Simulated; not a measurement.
System: zincblende MnSe, space group F-43m, 2 atoms in the primitive cell.

```cif
data_structure
_symmetry_space_group_name_H-M 'P 1'
_symmetry_Int_Tables_number 1
_cell_length_a 4.1154
_cell_length_b 4.1154
_cell_length_c 4.1154
_cell_angle_alpha 60.000
_cell_angle_beta 60.000
_cell_angle_gamma 60.000
_cell_volume 49.28
loop_
_atom_site_label
_atom_site_type_symbol
_atom_site_fract_x
_atom_site_fract_y
_atom_site_fract_z
_atom_site_occupancy
Se1 Se 0.75000 0.75000 0.75000 1
Mn1 Mn 0.00000 0.00000 0.00000 1
```

Level of theory: r2SCAN, all-electron LAPW, collinear spin, ferromagnetic start, no spin-orbit coupling, 8×8×8 k mesh, Fermi-Dirac smearing of 0.05 eV.

Predict the main features of the band structure and density of states. The path is Γ–X–W–K–Γ–L–U–W.

The material is gapped. The gap along this path is 0.53 eV and indirect, from the valence-band top at Γ to the conduction-band bottom at X; the smallest direct gap within one spin is 0.91 eV, at Γ. The top filled level has spin up and the bottom empty one spin down. The two spin channels differ: the cell has a net moment of 5.0 μB, with spin up in the majority.

The run ends ferromagnetic, with 5.00 μB a cell. Spin-orbit coupling is left out, which matters for Se. The magnetic state is the one that this start led to; another may lie lower. LDA, GGA and most meta-GGA functionals understate gaps. The cell is at 3 GPa in this functional.

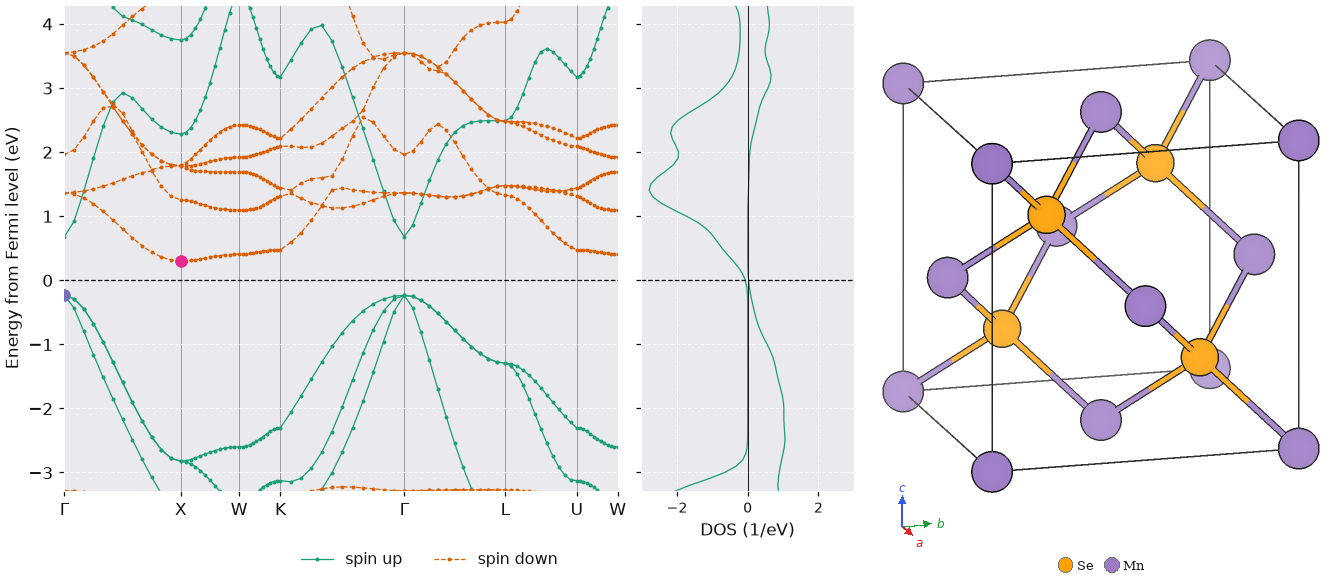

Band structure and density of states, beside the structure. Energies are counted from the Fermi level. The path runs straight from each named point to the next. Spin-down states are drawn negative. The DOS curve is built from the levels of the k mesh with Gaussians 0.55 eV wide, which also blur the band edges; ripples of that width can come from the mesh.

Cost: a run of the r2SCAN band structure behind this (2 atoms in its input) needed 43 s (wall time) on 2 threads of Arm Neoverse V1, with a peak memory of 0.49 GiB. The command was `dft run input.yaml --threads 2 --pin off --max-ram 6144MiB --backend cpu --events-out ev --progress --plain --runs-dir out`. The host was shared, so the time is rough. The program was a development build.
